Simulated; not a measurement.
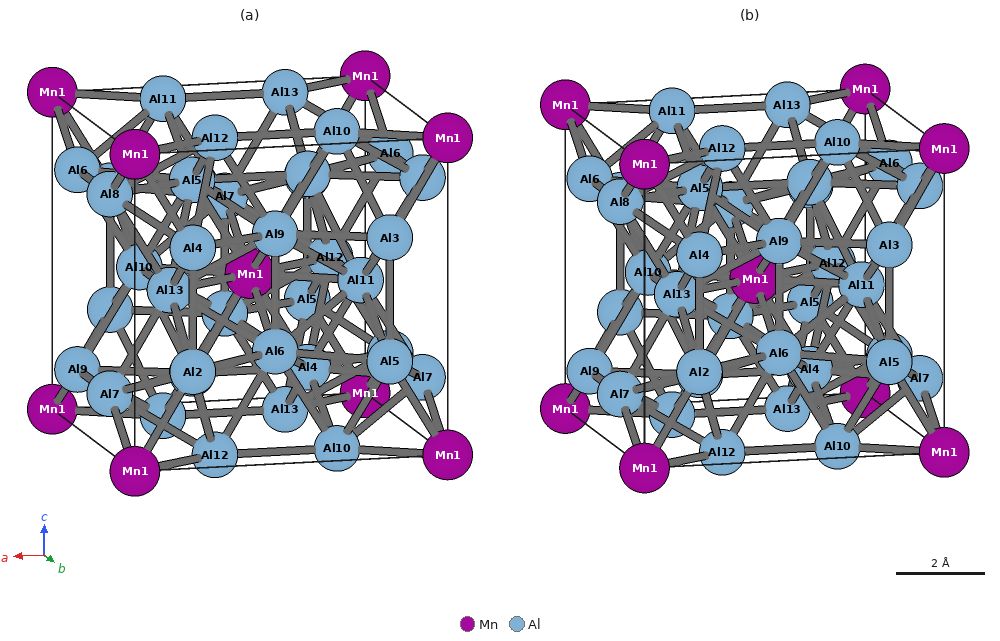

Left: solid MnAl12 (set up in Im-3). Right: the same structure after one change, at the same scale. A ball-and-stick model of the conventional cell (2 times the calculation's cell), seen from a free direction. Lengths and directions refer to the drawn axes.

Method: DFT PBEsol, scalar-relativistic, plane waves, PAW. Set-up: plane-wave cutoff 420 eV; k-point mesh 8 × 8 × 8; occupations gaussian; smearing width 0.1 eV; no spin polarisation.

Q: What distinguishes the right structure from the left one?

A: The volume is changed by −12.0 %. The atoms are relaxed in that cell.

Q: How do the computed properties respond?

A: The drawn cell changes as follows: a = b = c 7.422 → 7.112 Å (−4.2 %); the volume changes by −12.0 %. The largest moves relative to the cell, 0.024 Å, are those of 12 atoms (Al2, Al3, Al4, Al5 and others). Al3 goes along [−1 0 −2]. Mn stays in place. Near-neighbour distances before and after: Al–Al 2.897 → 2.735 Å, Al–Al 2.750 → 2.609 to 2.635 Å, Al–Mn 2.647 → 2.548 Å, Al–Al 2.792 → 2.697 Å. The space group stays Im-3 (No. 204). Energy change: +85.1 meV per atom. Pressure: 0.0 GPa before, 16.2 GPa after.

Limits of the set-up: an element that often carries a moment was run without spin polarisation.

Wall times with 13 atoms in the input: PBEsol relaxation, 12 s; PBEsol single point, 21 s. They ran on 4 threads of virtual AMD Turin (Zen 5). Launch command: `dft run input.yaml --threads 4 --pin off --max-ram 10240MiB --backend cpu --events-out ev --progress --plain --runs-dir out`. The times give a sense of scale, and aren't a controlled comparison. The hosts were shared with other jobs. The program was a development build.
